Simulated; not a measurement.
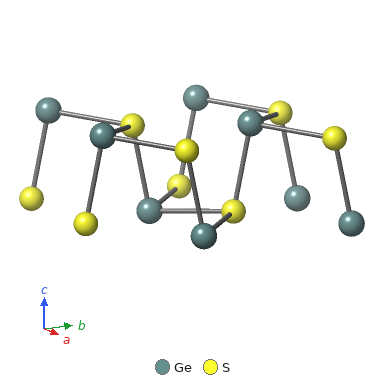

System: GeS (a slab or sheet, periodic in two directions). The picture shows the slab (repeated in the plane, vacuum cut away).

Starting cell:
```
CELL_PARAMETERS angstrom
3.68885 0.00000 0.00000
0.00000 4.27938 0.00000
0.00000 0.00000 31.35073
ATOMIC_POSITIONS crystal
Ge 0.75000 0.62769 0.45927
S 0.25000 0.01235 0.46555
S 0.75000 0.51235 0.53445
Ge 0.25000 0.12769 0.54073
```

Input of one of the runs behind the figure:
```
crystal:
  lattice:
    - [3.688849168, 0.0, 0.0]
    - [0.0, 4.2793789344, 0.0]
    - [0.0, 0.0, 31.3507275075]
  atoms:
    - { symbol: Ge, position: [0.75, 0.6276892151, 0.4592663396] }
    - { symbol: S, position: [0.25, 0.0123526315, 0.4655524654] }
    - { symbol: S, position: [0.75, 0.5123526315, 0.5344475346] }
    - { symbol: Ge, position: [0.25, 0.1276892151, 0.5407336604] }
  periodic: [true, true, false]
basis:
  ecutwfc: 420
kpoints:
  mp_grid: { grid: [8, 6, 1] }
  band_path:
    path:
      - [0, 0, 0]
      - [0.5, 0, 0]
      - [0.5, 0.5, 0]
      - [0, 0.5, 0]
      - [0, 0, 0]
      - [0.5, 0.5, 0]
    npoints: 8
hamiltonian:
  xc: pbe
  dispersion: d3bj
scf:
  occupations: { method: gaussian, width: 0.02 }
output:
  forces: true
  stress: true
  eigenvalues: true
  write_density: true
  write_potential: true
  elf: true
  volumetric_format: npy
efield:
  axis: 3
  amplitude: -0.2
```

Command:
```bash
dft run input.yaml --threads 2 --pin off --max-ram 5120MiB --backend cpu --events-out ev --progress --plain --runs-dir out
```

Calculation: a free-standing sheet in an external electric field along +c, atoms held, the sheet is isolated along c, plane waves with PAW datasets, Γ-centred k mesh. Level: PBE with D3(BJ), no spin polarisation.

- wave cutoff: 420 eV
- k mesh: 8×6×1
- occupations: Gaussian
- smearing width: 0.02 eV
- cell kind: slab
- boundary: isolated

Predict the energy change against field along the normal. The field along the normal takes the values −0.20, 0.00, 0.10, 0.20, 0.35 V/Å.

A parabola through the points at small field, E = −pF − αF²/2, gives a polarisability α of 0.42 e·Å²/V per cell and a dipole p of 0.000 e·Å, zero within the fit. Among the computed points the energy change is highest at 0.00 V/Å and falls on both sides, to −8.49 meV/cell at −0.20 V/Å and −26.02 meV/cell at 0.35 V/Å, as the field polarises the system.

```tsv
field along the normal (V/Å)	energy change (meV/cell)
-0.20	-8.49
0.00	0.00
0.10	-2.12
0.20	-8.49
0.35	-26.02
```

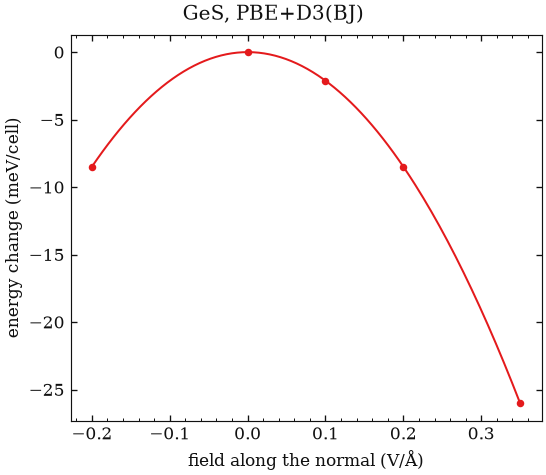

Limits of the calculation: xc potential rough in thin density.

Run times: 4 timed runs behind this (PBE+D3(BJ) single point; inputs of 4 atoms) took 18 to 19 s of wall time each, on 2 threads of Intel Xeon Platinum 8375C (Ice Lake). The hosts were shared, so the times are rough. The program was a development build.
